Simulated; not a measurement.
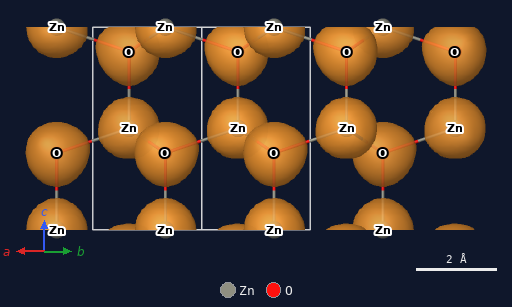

Figure. ZnO. Isosurface of the valence electron density at 0.8 e/Å³ (orange), seen along [110]. Sticks mark near contacts.

Space group P6₃mc; computed pressure about 10 GPa in this cell.

The calculation used DFT, PBEsol, PAW with the program's default frozen-core files, scalar-relativistic; relaxation of cell and atoms.

Core electrons are frozen (PAW), and the valence fields are smoothed inside the atomic spheres.

Input

```
crystal:
  lattice:
    - [3.22999903175, 0.0, 0.0]
    - [-1.61499951588, 2.79726121569, 0.0]
    - [0.0, 0.0, 5.21435929972]
  atoms:
    - { symbol: Zn, position: [0.333333333333, 0.666666666667, 0.500041092106] }
    - { symbol: Zn, position: [0.666666666667, 0.333333333333, 4.1092106e-05] }
    - { symbol: O, position: [0.666666666667, 0.333333333333, 0.378968907894] }
    - { symbol: O, position: [0.333333333333, 0.666666666667, 0.878968907894] }
kpoints:
  mp_grid: { grid: [8, 8, 4] }
scf:
  occupations: { method: fixed }
hamiltonian:
  xc: pbesol
  pseudopotentials: { kind: paw }
relax:
  f_tol: 0.002
  max_steps: 80
  cell: { p_target: 10 }
output:
  forces: true
  stress: true
  write_density: true
  write_potential: true
  elf: true
  volumetric_format: npy
```

Run with:

```sh
dft run input.yaml --threads 1 --pin off --max-ram 3072MiB --backend cpu --events-out ev --progress --plain --runs-dir out
```

Below, planes, directions and counts refer to the conventional cell (a = 3.17 Å, b = 3.17 Å, c = 5.11 Å, α = 90.00°, β = 90.00°, γ = 120.00°).

The fields are those of the run's last geometry, not of the input's.

Q: Which contacts does the surface bridge?

A: At this value the density breaks into separate islands; it holds about 75 % of the electrons treated as valence. It bridges none of the near contacts. It is pinched off along the sampled Zn–O (1.93 Å) contacts. On the grid the lowest density along these lines, outside the cores, is 0.66 e/Å³ (Zn–O, 1.93 Å).

Q: Does the calculation make it a metal, or give it a gap?

A: It is gapped, with a Kohn–Sham gap of 0.79 eV on the k-point mesh (the band edges may lie off the mesh, which would make the gap smaller).

Timing: the PBEsol relaxation behind this (4 atoms in its input) needed 24 s of wall time on one thread of Arm Neoverse V2, with a peak memory of 0.34 GiB. The host was shared, so the time is rough. The program was a development build.
